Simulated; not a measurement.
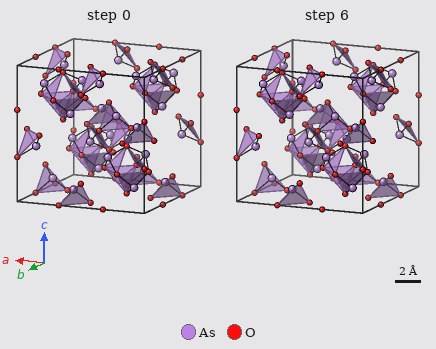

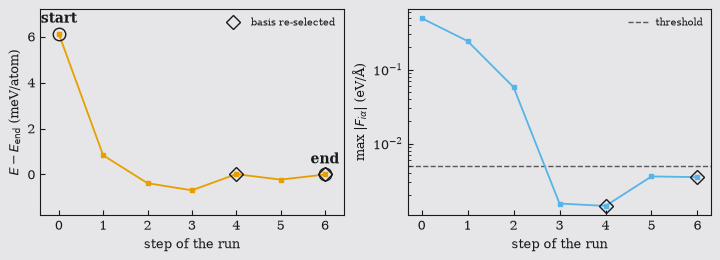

First and last geometry of a relaxation of solid As₂O₃ (built on the database structure type), with the history of the run. Style: polyhedral. Shown: the conventional cell (4 times the calculation's cell), from a free direction. Lengths and directions refer to the drawn axes.

These are results of DFT, PBE-D3(BJ), plane waves, PAW, not measurements.

Input file:
```yaml
crystal:
  lattice:
    - [0.0, 5.5736127519, 5.5736127519]
    - [5.5736127519, 0.0, 5.5736127519]
    - [5.5736127519, 5.5736127519, 0.0]
  atoms:
    - { symbol: As, position: [0.85291142, 0.85291142, 0.85291142] }
    - { symbol: As, position: [0.80873426, 0.39708858, 0.39708858] }
    - { symbol: As, position: [0.39708858, 0.39708858, 0.80873426] }
    - { symbol: As, position: [0.39708858, 0.80873426, 0.39708858] }
    - { symbol: As, position: [0.85291142, 0.85291142, 0.44126574] }
    - { symbol: As, position: [0.85291142, 0.44126574, 0.85291142] }
    - { symbol: As, position: [0.44126574, 0.85291142, 0.85291142] }
    - { symbol: As, position: [0.39708858, 0.39708858, 0.39708858] }
    - { symbol: O, position: [0.923748, 0.576252, 0.923748] }
    - { symbol: O, position: [0.673748, 0.326252, 0.673748] }
    - { symbol: O, position: [0.923748, 0.923748, 0.576252] }
    - { symbol: O, position: [0.576252, 0.923748, 0.923748] }
    - { symbol: O, position: [0.923748, 0.576252, 0.576252] }
    - { symbol: O, position: [0.576252, 0.576252, 0.923748] }
    - { symbol: O, position: [0.326252, 0.326252, 0.673748] }
    - { symbol: O, position: [0.673748, 0.673748, 0.326252] }
    - { symbol: O, position: [0.576252, 0.923748, 0.576252] }
    - { symbol: O, position: [0.326252, 0.673748, 0.673748] }
    - { symbol: O, position: [0.673748, 0.326252, 0.326252] }
    - { symbol: O, position: [0.326252, 0.673748, 0.326252] }
kpoints:
  mp_grid: { grid: [4, 4, 4] }
hamiltonian:
  xc: pbe
  dispersion: d3bj
scf:
  occupations: { method: fermi_dirac, width: 0.02 }
relax:
  f_tol: 0.005
  cell: {}
```

> What do the curves and the structures tell?

It converged. The largest moves relative to the cell, 0.045 Å, are those of 12 atoms (O9, O10, O11, O12 and others). O12 goes along +a. By element the largest moves are O 0.045 Å, As 0.030 Å. Cell: a = b = c 11.147 → 11.065 Å (−0.7 %). Volume −2.2 %. Among the contacts that change: As1–O11 1.804 → 1.825 Å. The space group stays Fd-3m (No. 227). Over 4 accepted moves (6 points after the start) the energy falls by 6.1 meV per atom. The largest force component goes from 0.5 to 0.0035 eV/Å. The pressure goes from 2.52 to −0.02 GPa. The SCF was repeated twice at an unchanged geometry on a basis and grid sized afresh for the cell, which shifted the energy by 0.7 meV per atom at most.

The PBE-D3(BJ) relaxation behind this (20 atoms in its input) took 12 s on one NVIDIA H100 GPU, with 2 threads of AMD EPYC 7R13 (Zen 3). The host was shared with other jobs. The program was a development build.
